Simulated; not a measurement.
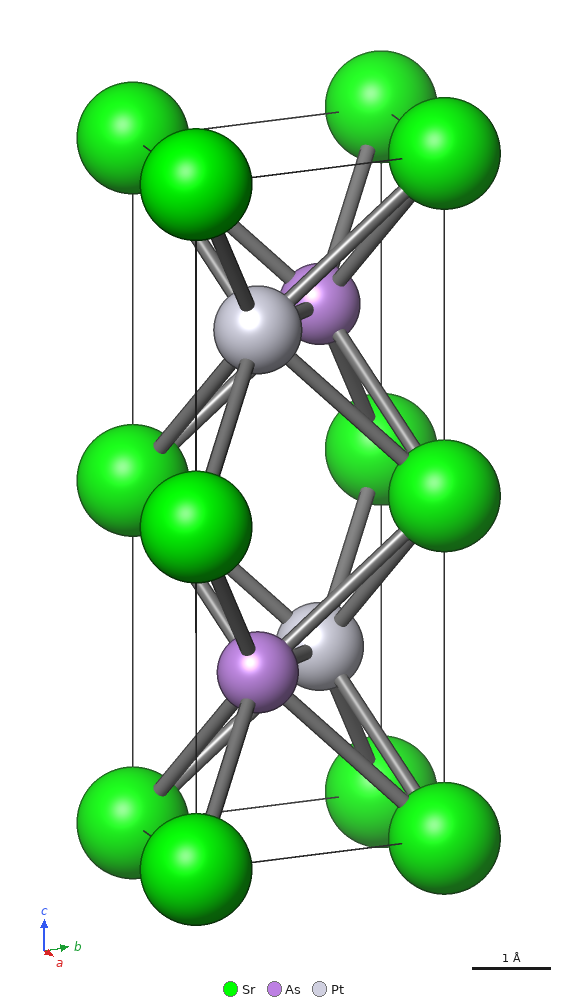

Shown here is a ball-and-stick view of the crystal, taken slightly off an axis. Atoms at the boundary of the conventional unit cell (the box) are drawn once for each face, edge or corner they touch. Cell: a = 4.24 Å, b = 4.24 Å, c = 8.91 Å, α = 90.00°, β = 90.00°, γ = 120.00°.

It derives from a structure listed in the Materials Project. Earlier steps of the study, as a rule a relaxation of our own, may have changed the cell and positions, so they can lie some per cent off the listed ones. An electronic-structure calculation with the program was run on it.

Q: What is this?

A: Its composition is SrAsPt. The symmetry is that of P6_3/mmc (No. 194), on a primitive hexagonal lattice. Its structure type: ZrBeSi type. The cell comprises 2 formula units: 2 Sr, 2 As, 2 Pt. Each Sr has six As and six Pt (about 3.3 Å to As, 3.3 Å to Pt). Each As atom has six Sr and three Pt (about 3.3 Å to Sr, 2.4 Å to Pt) around it. Pt is coordinated by six Sr and three As (about 3.3 Å to Sr, 2.4 Å to As). With all bonds counted the structure is a three-dimensional framework. Leaving out the bonds to Sr, what remains is AsPt layers parallel to (001).

All computed values are from DFT PBEsol, scalar-relativistic, plane waves, PAW. Settings: 420 eV cutoff, a 12×12×4 k-point grid, Gaussian smearing of 0.1 eV, no spin polarisation.

Q: Classify it as metallic or gapped, with the value.

A: A metal: bands cross the Fermi level.

Q: List the Bader charges.

A: Sr +1.38 e; As -0.41 e; Pt -0.97 e.

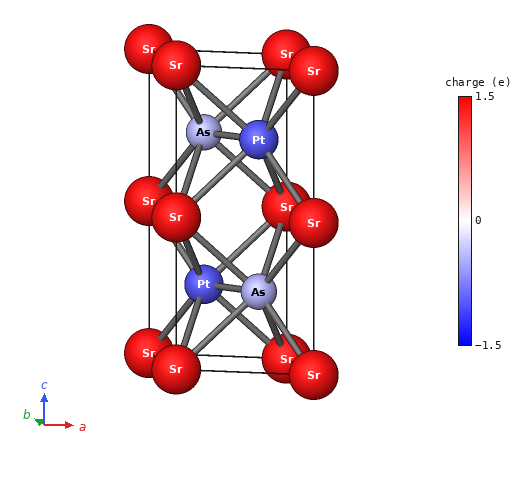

The atoms coloured by those charges. The run's cell of 6 atoms is drawn.

Q: Are forces and stress small enough to call this relaxed?

A: Yes. All forces vanish to within 0.01 eV/Å. The pressure is 0.0 GPa, close to zero.

A run of the PBEsol single point behind this (6 atoms in its input) took 47 s of wall time on 2 threads of Intel Xeon 6975P-C (Granite Rapids), with a peak memory of 0.98 GiB. Launch command: `dft run input.yaml --threads 2 --pin off --max-ram 5120MiB --backend cpu --events-out ev --progress --plain --runs-dir out`. The host was shared, so the time is rough. The program was a development build.
